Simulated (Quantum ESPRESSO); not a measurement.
# Run report: AlAs, density-of-states run (part 2 of 2)

The same run, continued: AlAs (P1, 2 atoms in the cell); Kohn-Sham DFT of a periodic cell, PW86PBE with D3(BJ), SSSP 1.3 efficiency PBE, no spin polarisation (Quantum ESPRESSO 7.5); cutoff 748.31 eV, 8×8×8 k-mesh, Gaussian smearing of 0.05 eV. The structure derives from an entry of the Crystallography Open Database.

Geometry of the input (Å; fractional positions):
```
0.0517  2.9026  2.9017
2.7945  0.0481  2.9053
2.7713  2.8830  0.0713
As 0.7500  0.7500  0.7500
Al 0.0000  0.0000  0.0000
```

## Output, continued
```
     The total energy is F=E-TS. E is the sum of the following terms:
     one-electron contribution =       3.95111352 Ry
     hartree contribution      =       1.62454253 Ry
     xc contribution           =     -11.87435709 Ry
     ewald contribution        =     -16.82075503 Ry
     DFT-D3 Dispersion         =      -0.05032667 Ry
     one-center paw contrib.   =     -35.08397984 Ry

     convergence has been achieved in   9 iterations

     Forces acting on atoms (cartesian axes, Ry/au):

     atom    1 type  1   force =     0.00755840    0.00836806    0.00223533
     atom    2 type  2   force =    -0.00755840   -0.00836806   -0.00223533

     Total force =     0.016257     Total SCF correction =     0.000000

     Computing stress (Cartesian axis) and pressure

          total   stress  (Ry/bohr**3)                   (kbar)     P=       25.78
   0.00026481  -0.00004888  -0.00014532           38.96       -7.19      -21.38
  -0.00004888   0.00012906  -0.00012565           -7.19       18.99      -18.48
  -0.00014532  -0.00012565   0.00013186          -21.38      -18.48       19.40

=------------------------------------------------------------------------------=
   JOB DONE.
=------------------------------------------------------------------------------=
```

## File pp_density.out
```
This program is part of the open-source Quantum ESPRESSO suite
     for quantum simulation of materials; please cite
         "P. Giannozzi et al., J. Phys.:Condens. Matter 21 395502 (2009);
         "P. Giannozzi et al., J. Phys.:Condens. Matter 29 465901 (2017);
         "P. Giannozzi et al., J. Chem. Phys. 152 154105 (2020);
          URL
     in publications or presentations arising from this work. More details at

     ./tmp/pwscf.save/
     file Al.pbe-n-kjpaw_psl.1.0.0.UPF: wavefunction(s)  3S 3P renormalized

     IMPORTANT: XC functional enforced from input :
     Exchange-correlation= PW86PBE
                           (   1   4  21   4   0   0   0)
     Any further DFT definition will be discarded
     Please, verify this is what you really want

     G-vector sticks info
     --------------------
     sticks:   dense  smooth     PW     G-vecs:    dense   smooth      PW
     Sum        1753     879    277                47673    16857    2951

     Using Slab Decomposition

     Calling punch_plot, plot_num =   0
     Writing data to file  density.dat
     Reading data from file  density.dat

     Writing data to be plotted to file density.cube
     Plot Type: 3D                     Output format: Gaussian cube

=------------------------------------------------------------------------------=
   JOB DONE.
=------------------------------------------------------------------------------=
```

## File nscf.out
```
This program is part of the open-source Quantum ESPRESSO suite
     for quantum simulation of materials; please cite
         "P. Giannozzi et al., J. Phys.:Condens. Matter 21 395502 (2009);
         "P. Giannozzi et al., J. Phys.:Condens. Matter 29 465901 (2017);
         "P. Giannozzi et al., J. Chem. Phys. 152 154105 (2020);
          URL
     in publications or presentations arising from this work. More details at

     file Al.pbe-n-kjpaw_psl.1.0.0.UPF: wavefunction(s)  3S 3P renormalized

     IMPORTANT: XC functional enforced from input :
     Exchange-correlation= PW86PBE
                           (   1   4  21   4   0   0   0)
     Any further DFT definition will be discarded
     Please, verify this is what you really want

     Atomic positions and unit cell read from directory:
     ./tmp/pwscf.save/

     [opt_tetra]  Optimized tetrahedron method is used.

     G-vector sticks info
     --------------------
     sticks:   dense  smooth     PW     G-vecs:    dense   smooth      PW
     Sum        1753     879    277                47673    16857    2985

     Using Slab Decomposition

     bravais-lattice index     =            0
     lattice parameter (alat)  =       7.7566  a.u.
     unit-cell volume          =     306.0342 (a.u.)^3
     number of atoms/cell      =            2
     number of atomic types    =            2
     number of electrons       =         8.00
     number of Kohn-Sham states=            9
     kinetic-energy cutoff     =      55.0000  Ry
     charge density cutoff     =     440.0000  Ry
     Exchange-correlation= PW86PBE
                           (   1   4  21   4   0   0   0)

     celldm(1)=   7.756617  celldm(2)=   0.000000  celldm(3)=   0.000000
     celldm(4)=   0.000000  celldm(5)=   0.000000  celldm(6)=   0.000000

     crystal axes: (cart. coord. in units of alat)
               a(1) = (   0.012593   0.707155   0.706946 )
               a(2) = (   0.680822   0.011729   0.707810 )
               a(3) = (   0.675170   0.702368   0.017381 )

     reciprocal axes: (cart. coord. in units 2 pi/alat)
               b(1) = ( -0.757793  0.710703  0.717121 )
               b(2) = (  0.738436 -0.727524  0.714585 )
               b(3) = (  0.750626  0.720358 -0.733942 )

     PseudoPot. # 1 for As read from file:
     As.pbe-n-rrkjus_psl.0.2.UPF
     Pseudo is Ultrasoft + core correction, Zval =  5.0
     Generated using "atomic" code by A. Dal Corso  v.5.0.99 svn rev. 10869
     Using radial grid of 1209 points,  4 beta functions with:
                l(1) =   0
                l(2) =   0
                l(3) =   1
                l(4) =   1
     Q(r) pseudized with 0 coefficients

     PseudoPot. # 2 for Al read from file:
     Al.pbe-n-kjpaw_psl.1.0.0.UPF
     Pseudo is Projector augmented-wave + core cor, Zval =  3.0
     Generated using "atomic" code by A. Dal Corso  v.5.1
     Shape of augmentation charge: PSQ
     Using radial grid of 1135 points,  6 beta functions with:
                l(1) =   0
                l(2) =   0
                l(3) =   1
                l(4) =   1
                l(5) =   2
                l(6) =   2
     Q(r) pseudized with 0 coefficients

     atomic species   valence    mass     pseudopotential
     As                5.00    74.92160     As( 1.00)
     Al                3.00    26.98150     Al( 1.00)

     No symmetry found

   Cartesian axes

     site n.     atom                  positions (alat units)
         1        As     tau(   1) = (   1.0264387   1.0659389   1.0741030  )
         2        Al     tau(   2) = (   0.0000000   0.0000000   0.0000000  )

     --------------------------------------------
     DFT-D3 Dispersion Correction (3-body terms):
     --------------------------------------------
       Reference C6 values for interpolation:

         atom   Coordination number   C6
         Al         0.000          1081.08
         Al         0.965           875.51
         Al         1.931           513.50
         Al         2.915           307.19
         As         0.000           525.90
         As         0.989           508.38
         As         1.979           482.50
         As         2.971           448.57

       Values used:

         atom   Coordination number  R0_AB[au]  C6      C8
         As         4.256            3.461    448.57  34550.01
         Al         4.202            3.789    307.19  29441.30

         Molecular C6 ( Ry / a.u.^6 ) =      1495.71

     number of k points=   868 (tetrahedron method)

     Number of k-points >= 100: set verbosity='high' to print them.

     Dense  grid:    47673 G-vectors     FFT dimensions: (  54,  54,  54)

     Smooth grid:    16857 G-vectors     FFT dimensions: (  40,  36,  36)

     The potential is recalculated from file :
     ./tmp/pwscf.save/charge-density

     Starting wfcs are    8 randomized atomic wfcs +    1 random wfcs

     Band Structure Calculation
     Davidson diagonalization with overlap

     ethr =  1.25E-10,  avg # of iterations = 39.5

     End of band structure calculation

     Number of k-points >= 100: set verbosity='high' to print the bands.

     the Fermi energy is     5.8741 ev
     (compare with:     5.9053 eV, computed in scf)

=------------------------------------------------------------------------------=
   JOB DONE.
=------------------------------------------------------------------------------=
```

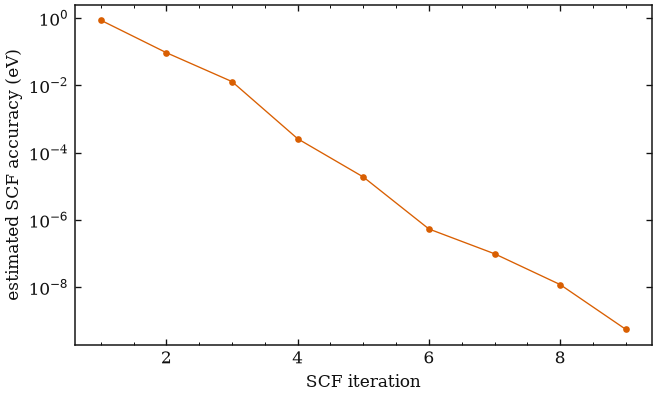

**Figure 1.** Convergence of the self-consistent field: estimated SCF accuracy against the iteration. The field takes 9 iterations in all.

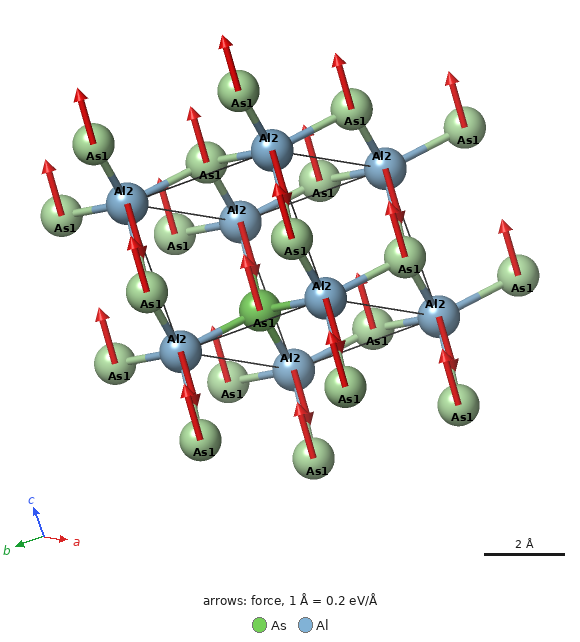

**Figure 2.** Forces on the atoms as red arrows (ball-and-stick view of the reduced cell, seen at an oblique angle; neighbours outside the cell are drawn fainter; atoms are numbered from 1 in the order of the input). The largest act on As1 (0.30 eV/Å); Al2 (0.30 eV/Å). The geometry is not a stationary point of this energy.

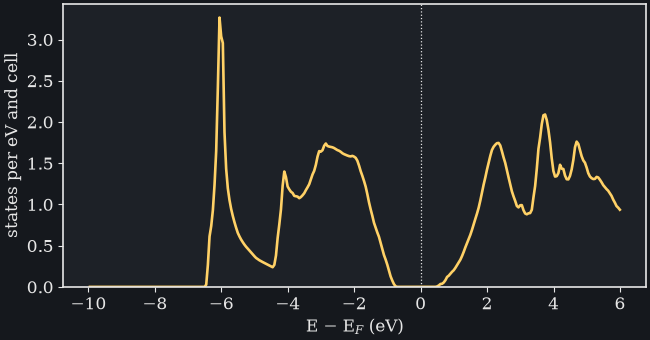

**Figure 3.** Density of states from the levels on the mesh of the run, whose fine structure reflects that mesh, with energies from the Fermi level of the run. At the top of the window the curve may fall because the computed bands end.

The Quantum ESPRESSO run behind this (2 atoms in its input) took 5.8 min on one thread of Arm Neoverse V1. The host was shared, so the time is rough.
